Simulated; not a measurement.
## MgTe: geometry relaxation

- system: MgTe (2 atoms in the cell)
- method: DFT PBE, scalar-relativistic, plane waves, PAW, no spin polarisation

The structure derives from an entry of the Crystallography Open Database. It belongs to a series of runs on one base structure; here: the second end member.

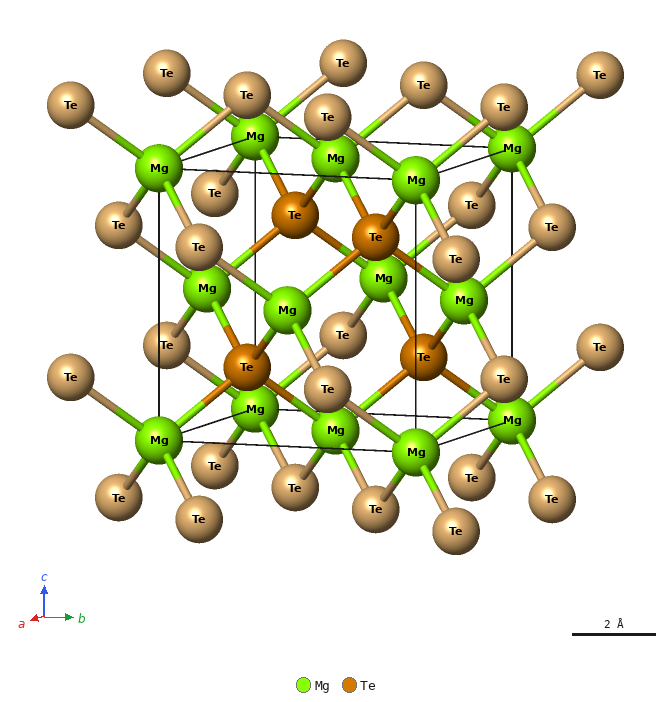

**Figure 1.** The input geometry (ball-and-stick view of the cell 4 times as large as that of the calculation, set on its symmetry axes, seen slightly off an axis; neighbours outside the cell are drawn fainter). An atom can appear more than once, as a periodic image. Near neighbours in the periodic cell (some may lie outside the picture): Mg has 4 Te at 2.89 Å; Te has 4 Mg at 2.89 Å.

Key numbers

```json
{"quantity": "outcome", "value": "converged"}
{"quantity": "space group (tolerance 0.01 Å)", "value": "F-43m (216)"}
{"quantity": "electrons treated", "value": "26"}
{"quantity": "free energy", "value": "−8905.5235 eV"}
{"quantity": "Fermi energy", "value": "5.260 eV"}
{"quantity": "gap on the k-point mesh", "value": "2.33 eV"}
{"quantity": "pressure", "value": "−0.03 GPa"}
{"quantity": "final volume", "value": "68.99 Å³"}
{"quantity": "largest force (length of the vector) at the end", "value": "under 0.001 eV/Å"}
{"quantity": "final cell", "value": "a = 4.604 Å, b = 4.604 Å, c = 4.604 Å, α = 60.00°, β = 60.00°, γ = 60.00°"}
{"quantity": "hardware", "value": "2 threads of Intel Xeon @ 2.50GHz (Skylake/Cascade Lake), 189 GiB of memory available, shared host"}
{"quantity": "wall time", "value": "22 s (CPU time 41 s)"}
{"quantity": "peak memory", "value": "0.4 GiB"}
```

Input file
```yaml
crystal:
  lattice:
    - [0.0, 3.3365589202, 3.3365589202]
    - [3.3365589202, 0.0, 3.3365589202]
    - [3.3365589202, 3.3365589202, 0.0]
  atoms:
    - { symbol: Mg, position: [0.0, 0.0, 0.0] }
    - { symbol: Te, position: [0.25, 0.25, 0.25] }
basis:
  ecutwfc: 420
kpoints:
  mp_grid: { grid: [8, 8, 8] }
hamiltonian:
  xc: pbe
scf:
  occupations: { method: gaussian, width: 0.02 }
output:
  forces: true
  stress: true
  eigenvalues: true
  write_density: true
  write_potential: true
  elf: true
  volumetric_format: npy
relax:
  adjacent_minimum: "off"
  f_tol: 0.005
  max_steps: 80
  cell: { stress_tol: 0.05 }
```

Run as:
```bash
dft run input.yaml --threads 2 --pin off --max-ram 5120MiB --backend cpu --events-out ev --progress --plain --runs-dir out
```

Log
```
Engine: dft, x86_64-unknown-linux-gnu
Pseudopotentials: kind: paw
Pseudopotential: Mg, paw, valence charge 10, recommended cutoff 420 eV (normal), Mg.paw
Pseudopotential: Te, paw, valence charge 16, recommended cutoff 420 eV (normal), Te.paw
Functional definition: PBE
  parameter kappa = 0.804
  parameter beta = 0.06672455060314922
  exchange = pbe_x(kappa = kappa, mu = beta*pi^2/3)
  correlation = pbe_c(beta = beta)
Crystal: 2 atoms, lattice volume = 74.289 Å³
Basis set: ecut = 420 eV, 1459 PW (Γ), exchange–correlation on 64×64×64 points (8 copies of the dense FFT grid, shifted against one another)
Bands: 17, of which v1, the nominal top of the filled ones, is band 13 counted from 1 (12 counted from 0)
Symmetry: 24 space group operations
Space group: F-43m (ITA 216), of the structure as read, at distance tolerance 4.2e-5 Å
k-points: 29 of 512 (time reversal used)
Non-local potential: Mg, projectors of the file, l = 0: 3, l = 1: 2, l = 2: 1
Non-local potential: Te, projectors of the file, l = 0: 2, l = 1: 2, l = 2: 2, l = 3: 2
PAW form: soft (Blöchl's): semilocal exchange-correlation on the pseudo side does not see the compensation charge
PAW one-centre angular grid: Mg, 110 points (default); XC on 64 Gauss nodes
PAW one-centre angular grid: Te, 590 points (default); XC on 64 Gauss nodes
Initial density: superposition of atomic densities (neutral atoms: chi_scale 0, normalization atom), corrected by the library's trained network
Initial wavefunctions: pseudopotential atomic-orbital guess
Functional: x = pbe(κ = 0.804, μ = 0.2195149727645171), c = pbe(β = 0.06672455060314922)
SCF iter   1: F=—  HF=-8905.486698 eV  |F-HF|=—  |Δ(HF+E_count)|=         —  Δρ=8.95e-4  dr2=1.22e-3  ethr=1.77e-3  ⟨swp⟩=6.1  Hψ=2703  notcnv=0
preconditioner: auto → none  [insulator: Δε(μ)=1.995 eV  Ē_g=8.752 eV  σ=0.020 eV  W_gap=1.00  n_scr=14 (ndim 8)  ℏωp=12.2 eV  f_vac=0.141  D(μ)=0.00/eV (n_scr^D=0)  ε∞_Penn≈2.9]
SCF iter   2: F=—  HF=-8905.484851 eV  |F-HF|=—  |Δ(HF+E_count)|=   1.85e-3  Δρ=2.80e-4  dr2=8.33e-5  ethr=4.68e-6  ⟨swp⟩=2.5  Hψ=1147  notcnv=0
SCF iter   3: F=—  HF=-8905.484881 eV  |F-HF|=—  |Δ(HF+E_count)|=   3.04e-5  Δρ=9.64e-5  dr2=7.84e-6  ethr=3.21e-7  ⟨swp⟩=2.7  Hψ=793  notcnv=0
SCF iter   4: F=—  HF=-8905.484884 eV  |F-HF|=—  |Δ(HF+E_count)|=   2.61e-6  Δρ=4.01e-5  dr2=1.23e-6  ethr=3.02e-8  ⟨swp⟩=2.1  Hψ=753  notcnv=0
SCF iter   5: F=—  HF=-8905.484885 eV  |F-HF|=—  |Δ(HF+E_count)|=   1.36e-6  Δρ=1.73e-5  dr2=2.50e-7  ethr=4.75e-9  ⟨swp⟩=2.0  Hψ=595  notcnv=0
SCF iter   6: F=-8905.484885 eV  HF=-8905.484885 eV  |F-HF|=1.56e-9  |Δ(HF+E_count)|=   2.60e-7  Δρ=4.15e-6  dr2=1.80e-8  ethr=3.85e-10  ⟨swp⟩=10.4  Hψ=3612  notcnv=0
SCF 1 converged in 6 iterations: F = -8905.484885 eV  dr2 = 1.80e-8
  greatest PAW one-centre occupation: 1.000 electrons in one spin orbital (limit 2), on the Mg atom at site 0 (counted from 0), in its partial waves of l = 0
relax step   1: F+E_penalty+E_count = -8905.48488541 eV  Δ(F+E_penalty+E_count) = +0.000e0 eV  max|allowed force component| = 6.556e-17 eV/Å  Δτ_max = 0.0000 Å  P = -2.170 GPa  Ω = 74.289 Å³  (6 SCF iters, dr2 threshold 1.00e-7 eV, accepted)
Crystal: 2 atoms, lattice volume = 68.549 Å³
Basis set: ecut = 420 eV, 1363 PW (Γ), exchange–correlation on 64×64×64 points (8 copies of the dense FFT grid, shifted against one another)
Initial density: handed on by an earlier stage of this run
Initial wavefunctions: those handed on with the density
iter 1 solved again at ethr=2.00e-5 eV; its pass at ethr=3.10e-3 eV (dr2=5.21e-3 eV) is discarded
SCF iter   1: F=—  HF=-8905.525491 eV  |F-HF|=—  |Δ(HF+E_count)|=         —  Δρ=1.99e-3  dr2=5.27e-3  ethr=2.00e-5  ⟨swp⟩=2.0  Hψ=3598  notcnv=0
preconditioner: auto → none  [insulator: Δε(μ)=2.312 eV  Ē_g=9.067 eV  σ=0.020 eV  W_gap=1.00  n_scr=14 (ndim 8)  ℏωp=12.7 eV  f_vac=0.099  D(μ)=0.00/eV (n_scr^D=0)  ε∞_Penn≈3.0]
SCF iter   2: F=—  HF=-8905.523680 eV  |F-HF|=—  |Δ(HF+E_count)|=   1.81e-3  Δρ=7.85e-4  dr2=6.82e-4  ethr=2.00e-5  ⟨swp⟩=2.9  Hψ=972  notcnv=0
SCF iter   3: F=—  HF=-8905.523674 eV  |F-HF|=—  |Δ(HF+E_count)|=   5.94e-6  Δρ=2.47e-4  dr2=4.00e-5  ethr=2.62e-6  ⟨swp⟩=2.0  Hψ=722  notcnv=0
SCF iter   4: F=—  HF=-8905.523686 eV  |F-HF|=—  |Δ(HF+E_count)|=   1.14e-5  Δρ=6.25e-5  dr2=3.48e-6  ethr=1.54e-7  ⟨swp⟩=2.8  Hψ=728  notcnv=0
SCF iter   5: F=-8905.523688 eV  HF=-8905.523688 eV  |F-HF|=1.28e-7  |Δ(HF+E_count)|=   2.54e-6  Δρ=1.28e-5  dr2=9.14e-8  ethr=7.69e-10  ⟨swp⟩=9.4  Hψ=4236  notcnv=0
SCF 2 converged in 5 iterations: F = -8905.523688 eV  dr2 = 9.14e-8
relax step   2: F+E_penalty+E_count = -8905.52368826 eV  Δ(F+E_penalty+E_count) = -3.880e-2 eV  max|allowed force component| = 1.366e-17 eV/Å  Δτ_max = 0.0000 Å  P = +0.196 GPa  Ω = 68.549 Å³  energy of the carried Pulay correction = +3.866e-4 eV  (5 SCF iters, dr2 threshold 2.00e-7 eV, accepted)
Crystal: 2 atoms, lattice volume = 68.991 Å³
iter 1 solved again at ethr=1.51e-7 eV; its pass at ethr=3.10e-3 eV (dr2=3.92e-5 eV) is discarded
SCF iter   1: F=—  HF=-8905.523912 eV  |F-HF|=—  |Δ(HF+E_count)|=         —  Δρ=1.61e-4  dr2=3.63e-5  ethr=1.51e-7  ⟨swp⟩=3.3  Hψ=3475  notcnv=0
preconditioner: auto → none  [insulator: Δε(μ)=2.329 eV  Ē_g=9.063 eV  σ=0.020 eV  W_gap=1.00  n_scr=14 (ndim 8)  ℏωp=12.6 eV  f_vac=0.122  D(μ)=0.00/eV (n_scr^D=0)  ε∞_Penn≈2.9]
SCF iter   2: F=—  HF=-8905.523891 eV  |F-HF|=—  |Δ(HF+E_count)|=   2.09e-5  Δρ=6.21e-5  dr2=4.59e-6  ethr=1.40e-7  ⟨swp⟩=2.3  Hψ=822  notcnv=0
SCF iter   3: F=—  HF=-8905.523891 eV  |F-HF|=—  |Δ(HF+E_count)|=   4.28e-7  Δρ=1.95e-5  dr2=2.62e-7  ethr=1.76e-8  ⟨swp⟩=2.0  Hψ=609  notcnv=0
SCF iter   4: F=-8905.523891 eV  HF=-8905.523891 eV  |F-HF|=1.12e-8  |Δ(HF+E_count)|=   6.18e-8  Δρ=5.14e-6  dr2=2.27e-8  ethr=3.69e-10  ⟨swp⟩=10.8  Hψ=3778  notcnv=0
SCF 3 converged in 4 iterations: F = -8905.523891 eV  dr2 = 2.27e-8
relax step   3: F+E_penalty+E_count = -8905.52389106 eV  Δ(F+E_penalty+E_count) = -2.028e-4 eV  max|allowed force component| = 4.051e-17 eV/Å  Δτ_max = 0.0000 Å  P = -0.025 GPa  Ω = 68.991 Å³  energy of the carried Pulay correction = +3.557e-4 eV  (4 SCF iters, dr2 threshold 9.60e-8 eV, accepted)
Initial wavefunctions: pseudopotential atomic-orbital guess (no wavefunctions were taken with the density)
iter 1 solved again at ethr=3.58e-7 eV; its pass at ethr=3.10e-3 eV (dr2=9.31e-5 eV) is discarded
SCF iter   1: F=—  HF=-8905.523536 eV  |F-HF|=—  |Δ(HF+E_count)|=         —  Δρ=4.21e-5  dr2=1.80e-7  ethr=3.58e-7  ⟨swp⟩=3.6  Hψ=4086  notcnv=0
preconditioner: auto → none  [insulator: Δε(μ)=2.326 eV  Ē_g=9.062 eV  σ=0.020 eV  W_gap=1.00  n_scr=14 (ndim 8)  ℏωp=12.6 eV  f_vac=0.119  D(μ)=0.00/eV (n_scr^D=0)  ε∞_Penn≈2.9]
SCF iter   2: F=—  HF=-8905.523529 eV  |F-HF|=—  |Δ(HF+E_count)|=   7.35e-6  Δρ=1.97e-5  dr2=5.11e-8  ethr=6.91e-10  ⟨swp⟩=2.9  Hψ=924  notcnv=0
SCF iter   3: F=—  HF=-8905.523529 eV  |F-HF|=—  |Δ(HF+E_count)|=   1.41e-7  Δρ=4.56e-6  dr2=1.00e-8  ethr=1.96e-10  ⟨swp⟩=3.0  Hψ=870  notcnv=0
SCF iter   4: F=—  HF=-8905.523529 eV  |F-HF|=—  |Δ(HF+E_count)|=   2.20e-9  Δρ=1.67e-6  dr2=5.09e-10  ethr=3.85e-11  ⟨swp⟩=2.5  Hψ=741  notcnv=0
SCF iter   5: F=-8905.523529 eV  HF=-8905.523529 eV  |F-HF|=1.27e-11  |Δ(HF+E_count)|=   1.18e-9  Δρ=1.33e-7  dr2=1.99e-11  ethr=1.00e-12  ⟨swp⟩=5.1  Hψ=2604  notcnv=0
SCF 4 converged in 5 iterations: F = -8905.523529 eV  dr2 = 1.99e-11
relax step   4: F+E_penalty+E_count = -8905.52352887 eV  Δ(F+E_penalty+E_count) = +3.622e-4 eV  max|allowed force component| = 4.980e-17 eV/Å  Δτ_max = 0.0000 Å  P = -0.025 GPa  Ω = 68.991 Å³  stress off target by 2.51e-2 GPa  SCF on the basis re-selected at this cell (its energy is not comparable with the rows above)  (5 SCF iters)
```

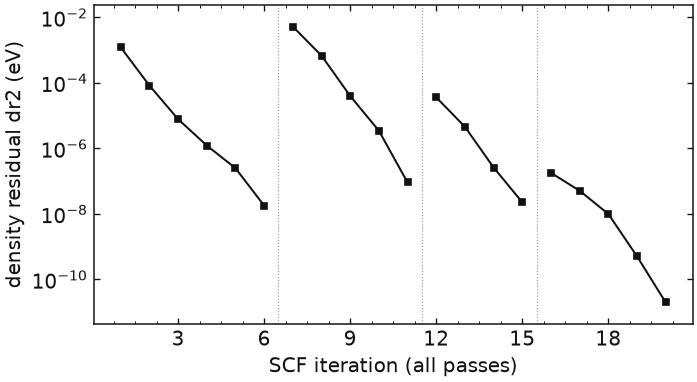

**Figure 2.** Convergence of the self-consistent field: density residual dr2 against the SCF iteration. The dotted lines part the SCF passes of the relaxation: geometry steps, rejected trials and re-solves on a re-selected basis. The passes take 6, 5, 4 and 5 iterations.

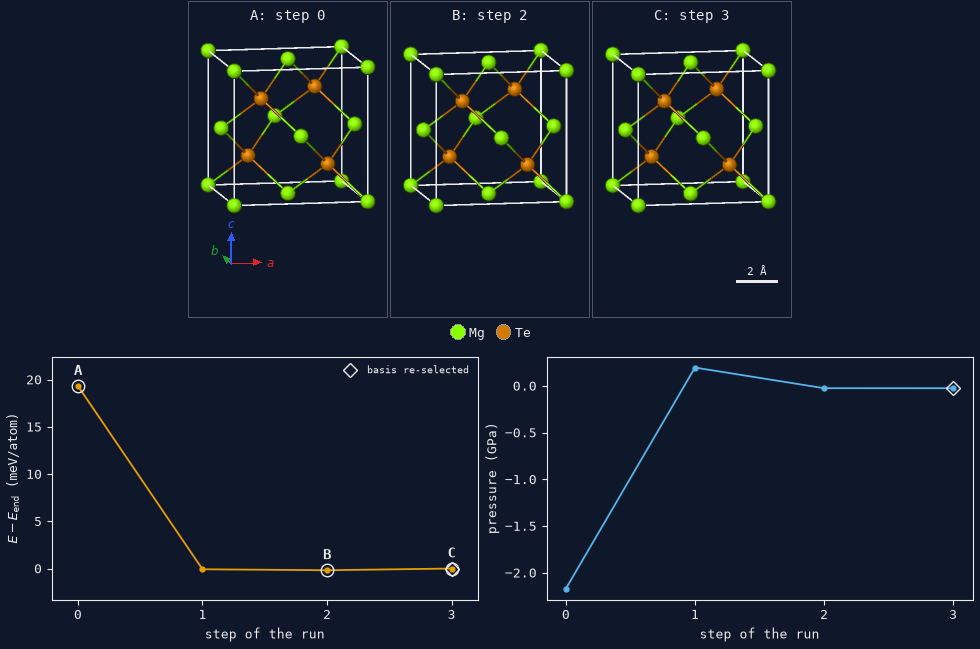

**Figure 3.** Frames of the relaxation (ball-and-stick view of the cell 4 times as large as that of the calculation, set on its symmetry axes, seen slightly off an axis) above the curves, on which the letters mark them (the first geometry is step 0 here and step 1 in the log).

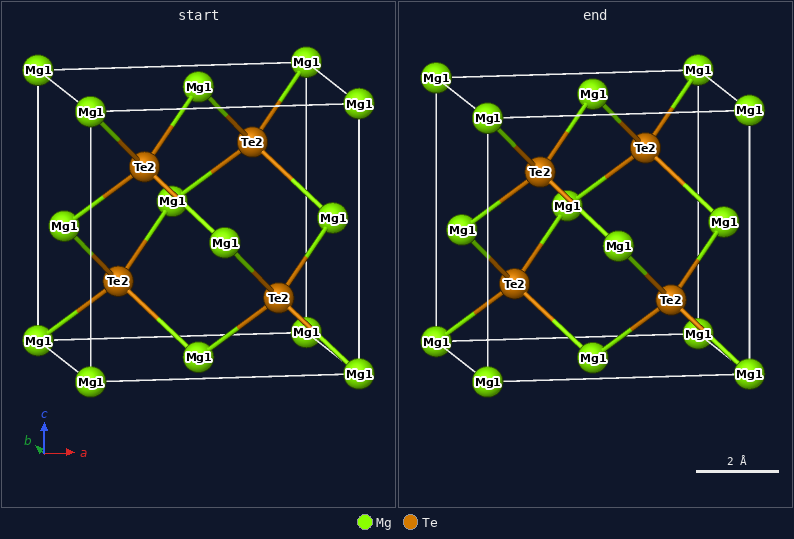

**Figure 4.** Before (left) and after (right) the relaxation, at one scale (ball-and-stick view of the cell 4 times as large as that of the calculation, set on its symmetry axes, seen slightly off an axis). Over 2 geometry steps the energy falls by 19.5 meV per atom. All forces vanish by symmetry, so only the cell relaxes. The pressure goes from −2.17 to −0.03 GPa. The atoms keep their places relative to the cell (all moves are under 0.005 Å). Cell: a = b = c 6.673 → 6.511 Å (−2.4 %). Volume −7.1 %. Distances before and after: Mg1–Te2 2.890 → 2.819 Å. The space group stays F-43m (No. 216). A last SCF at the same geometry on a re-selected plane-wave basis shifts the energy by +0.2 meV per atom. (Atoms are counted from 1 in the order of the input.)

```
basis re-selected at this cell: Δ(F+E_penalty+E_count) = +3.622e-4 eV, ΔP = -0.000 GPa vs the last step (what re-selecting the basis moved, of the pressure what is left beyond the Pulay correction that the steps carried, after the strain that the cell walked since its last selection, with what the two solves' SCF thresholds leave and, on support functions, any second-order correction that the steps lacked; it is no measure of the basis error at this ecutwfc). This SCF's stress stands 2.51e-2 GPa from its target on what of the cell is left free (relax.cell.stress_tol is 5.00e-2 GPa) and its largest allowed force component is 4.98e-17 eV/Å (relax.f_tol is 5.00e-3 eV/Å): within both
SCF converged after 5 iterations
Free energy (F): -8905.523529 eV
Harris-Foulkes:  -8905.523529 eV  (|F-HF|=1.27e-11)
Internal energy: -8905.523529 eV  (E = F + TS)
E sigma→0 (E₀):  -8905.523529 eV
Fermi energy:    5.260148 eV
--- Per-component energies (eV) ---
  E_band       = -673.345479
  E_kinetic    = 255.967052
  E_local      = -3335.381995  (includes V_loc(G=0)·N_el)
  E_nonlocal   = -214.149689
  E_hartree    = 1585.724762
  E_xc         = -153.025791
  E_vxc        = -141.222757  (∫ρ·V_xc dr)
  E_paw        = -4955.851679  (= ΣΔE_a)
  E_vpaw       = -410.007534  (= ΣTr[D̂ρ^β])
  E_aug_tail   = -0.000174  (compensation charges beyond the density's cutoff)
  E_ewald      = -2088.806016
  E_smearing   = -0.000000  (= −TS)
  E_closure    = 0.000000  (closes the sum)
  Σ components = -8905.523529   (vs F -8905.523529, Δ=0.00e0)
--- Forces (eV/Å), atoms counted from 1 ---
  atom   1  Mg     0.00000000    -0.00000000    -0.00000000
  atom   2  Te    -0.00000000    -0.00000000    -0.00000000
  max |Σ_I F_I| component: 1.04e-16 eV/Å
--- Stress (GPa, compression-positive) ---
       -0.025130      -0.000000      -0.000000
       -0.000000      -0.025130       0.000000
       -0.000000       0.000000      -0.025130
  P = ⅓ Tr σ = -0.0251 GPa (-0.251 kbar)
--- Band table (eV; the first three rows and the last of 29) ---
  k-point 0: bands = ["-71.0232", "-37.7775", "-37.7775", "-37.7775", "-30.9617", "-30.9617", "-30.9617", "-30.9545", "-30.9545", "-6.0125", "4.0971", "4.0971", "4.0971", "6.4230", "9.5385", "9.5385", "9.5385"]
  k-point 1: bands = ["-71.0232", "-37.7775", "-37.7775", "-37.7775", "-30.9617", "-30.9617", "-30.9617", "-30.9545", "-30.9545", "-5.9413", "3.3355", "4.0288", "4.0288", "7.0661", "9.4716", "9.7031", "9.7031"]
  k-point 2: bands = ["-71.0232", "-37.7775", "-37.7775", "-37.7775", "-30.9618", "-30.9616", "-30.9616", "-30.9545", "-30.9545", "-5.7566", "2.1715", "3.8784", "3.8784", "7.4776", "9.8683", "9.8683", "10.1135"]
  k-point 28: bands = ["-71.0232", "-37.7776", "-37.7776", "-37.7775", "-30.9619", "-30.9616", "-30.9611", "-30.9545", "-30.9543", "-5.2600", "1.4700", "2.2930", "2.7068", "8.6741", "9.6293", "10.2361", "10.4887"]
--- Relaxed structure (3 steps of the walk, 3 accepted, 1 SCFs on fresh bases) ---
  F+E_penalty+E_count = -8905.52352887 eV   max|allowed force component| = 4.980e-17 eV/Å   (the final SCF, on the basis selected at the relaxed cell)
  cell:  # Å, volume = 68.9906 Å³
    - [2.3693479952964492e-33, 3.2552673694607277, 3.2552673694607277]
    - [3.2552673694607277, 5.83420097766545e-33, 3.2552673694607277]
    - [3.2552673694607277, 3.2552673694607277, 5.503001795527237e-33]
  atoms:
    - { symbol: Mg, position: [-7.888679086091034e-34, 7.311458665157544e-34, 8.850713120980186e-34] }
    - { symbol: Te, position: [0.25, 0.25, 0.25] }
```

Trajectory as extended XYZ (Å, eV, eV/Å), 4 frames, from step=1 to step=4
```
2
Lattice="0.0000 3.3366 3.3366 3.3366 0.0000 3.3366 3.3366 3.3366 0.0000" Properties=species:S:1:pos:R:3:forces:R:3 step=1 energy=-8905.48488 pressure_GPa=-2.17
Mg    0.0000    0.0000    0.0000    0.0000   0.0000   0.0000
Te    1.6683    1.6683    1.6683    0.0000   0.0000   0.0000
2
Lattice="0.0000 3.2483 3.2483 3.2483 0.0000 3.2483 3.2483 3.2483 0.0000" Properties=species:S:1:pos:R:3:forces:R:3 step=2 energy=-8905.52369 pressure_GPa=0.20
Mg    0.0000    0.0000    0.0000    0.0000   0.0000   0.0000
Te    1.6242    1.6242    1.6242    0.0000   0.0000   0.0000
2
Lattice="0.0000 3.2553 3.2553 3.2553 0.0000 3.2553 3.2553 3.2553 0.0000" Properties=species:S:1:pos:R:3:forces:R:3 step=3 energy=-8905.52389 pressure_GPa=-0.02
Mg    0.0000    0.0000    0.0000    0.0000   0.0000   0.0000
Te    1.6276    1.6276    1.6276    0.0000   0.0000   0.0000
2
Lattice="0.0000 3.2553 3.2553 3.2553 0.0000 3.2553 3.2553 3.2553 0.0000" Properties=species:S:1:pos:R:3:forces:R:3 step=4 energy=-8905.52353 pressure_GPa=-0.03
Mg    0.0000    0.0000    0.0000    0.0000   0.0000   0.0000
Te    1.6276    1.6276    1.6276    0.0000   0.0000   0.0000
```

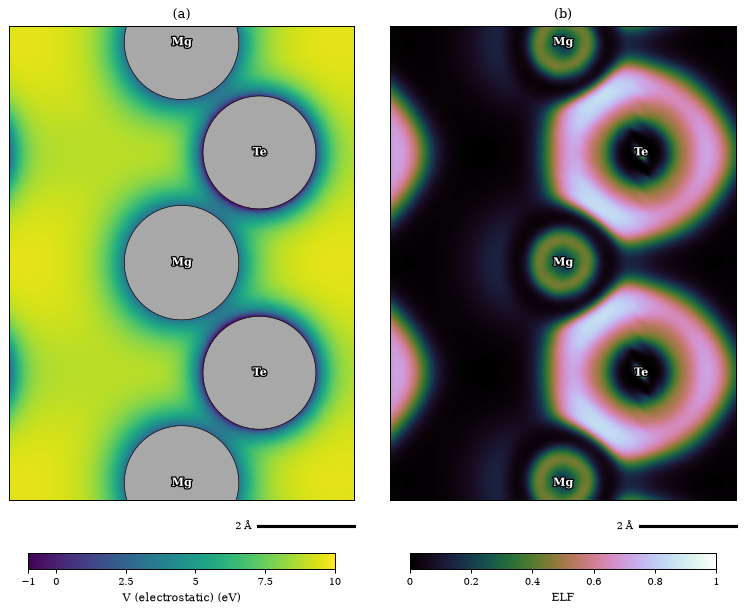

**Figure 5.** (a) electrostatic potential energy of an electron; (b) ELF on the (011) plane of the conventional cell. Grey discs, where drawn, cover atomic cores. Atoms in the plane: Mg and Te. Mg–Te (2.82 Å): the ELF is about 0.85 at the midpoint. Outside the cores the potential energy rises away from the atoms and is highest about 2.8 Å from the nearest atoms; outside the discs it spans about 10 eV, and its zero is arbitrary. The plotted fields are those of the smooth pseudo-waves, so they aren't physical inside the PAW spheres.
